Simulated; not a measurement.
Here is a crystal structure:

```cif
data_structure
_symmetry_space_group_name_H-M 'F -4 3 m'
_symmetry_Int_Tables_number 216
_cell_length_a 4.3563
_cell_length_b 4.3563
_cell_length_c 4.3563
_cell_angle_alpha 90.000
_cell_angle_beta 90.000
_cell_angle_gamma 90.000
_cell_volume 82.67
loop_
_atom_site_label
_atom_site_type_symbol
_atom_site_symmetry_multiplicity
_atom_site_Wyckoff_symbol
_atom_site_fract_x
_atom_site_fract_y
_atom_site_fract_z
_atom_site_occupancy
Si1 Si 4 a 0.00000 0.00000 0.00000 1
C1 C 4 c 0.25000 0.75000 0.75000 1
```

### Describe what this structure looks like.

This is SiC. The atoms follow space group F-43m (No. 216); the Bravais lattice is face-centred cubic. The prototype is zinc blende (sphalerite type). One cell contains 4 Si, 4 C, 8 atoms in all. Each Si has four C in a tetrahedral arrangement at 1.89 Å. The C atoms are each bonded to four Si in a tetrahedral arrangement at 1.89 Å. The bonds build a three-dimensional framework.

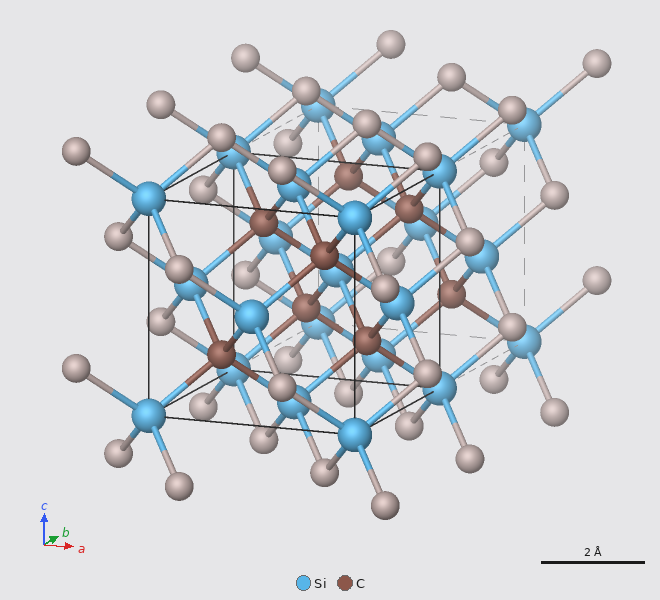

Drawn in the ball-and-stick manner and seen slightly off an axis. A 1×2×1 array of cells is drawn; the conventional unit cell has the solid edges. The first bonded neighbours in the surrounding cells are also shown, in fainter colours. Colours: silicon blue, carbon brown.

Provenance: a structure as deposited in the Crystallography Open Database. Earlier steps of the study may have refined or changed the cell and positions. It was the input of a calculation with the program.

Run time: the r2SCAN single point behind this (16 atoms in its input) took 7.2 s on 2 threads of virtual AMD Turin (Zen 5), with a peak memory of 0.77 GiB. Command: `dft run input.yaml --threads 2 --pin off --max-ram 5120MiB --backend cpu --events-out ev --progress --plain --runs-dir out`. The host was shared with other jobs. The program was a development build.
